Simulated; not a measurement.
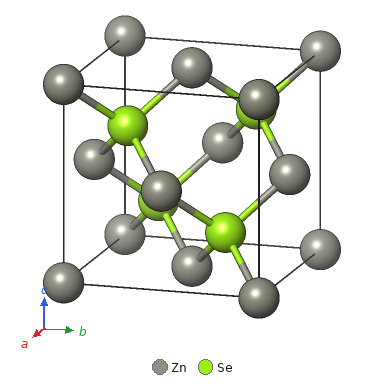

System: ZnSe, space group F-43m (No. 216). The picture shows the conventional cell.

Input file:
```
crystal:
  lattice:
    - [0.0, 2.6671694443, 2.6671694443]
    - [2.6671694443, 0.0, 2.6671694443]
    - [2.6671694443, 2.6671694443, 0.0]
  atoms:
    - { symbol: Zn, position: [0.0, 0.0, 0.0] }
    - { symbol: Se, position: [0.75, 0.75, 0.75] }
basis:
  ecutwfc: 420
kpoints:
  mp_grid: { grid: [10, 10, 10] }
hamiltonian:
  xc: pbe
scf:
  occupations: { method: fixed }
output:
  eigenvalues: true
phonons:
  method: dfpt
  dielectric: true
  rigid_motions: translations
  eigenvectors: true
```

Run as:
```bash
dft run input.yaml --threads 1 --pin off --max-ram 3072MiB --backend cpu --events-out ev --progress --plain --runs-dir out
```

Computed with an electronic-structure code: optical phonons of an insulator on the approach to the zone centre along x, y and z with the field of polar modes, imaginary frequencies are negative; plane waves with PAW datasets. Level: PBE, no spin polarisation.

wave cutoff 420 eV; k mesh 10×10×10; occupations fixed; pressure 20 GPa.

Describe the result: the polar optical modes, transverse and longitudinal, approaching the zone centre along x.

The transverse (TO, twofold) lines lie at 276.1 and the longitudinal (LO) ones at 303.8 cm⁻¹, the same along x, y and z by the cubic symmetry.

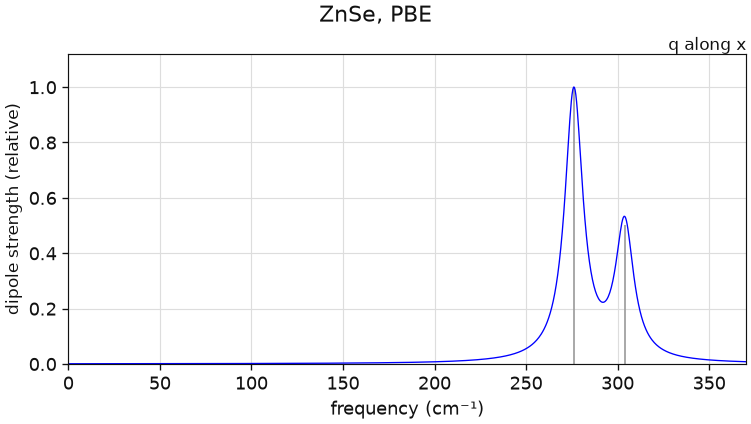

Lines are broadened by Lorentzians of 12 cm⁻¹ full width; the spectrum is scaled to its strongest line.

Note: response not fully shown to be converged on the k mesh.

Cost: the PBE phonon run behind this took 3.4 min of wall time on one thread of Intel Xeon at 2.5 GHz (Skylake/Cascade Lake), with a peak memory of 0.87 GiB. The host was shared with other jobs. The program was a development build.
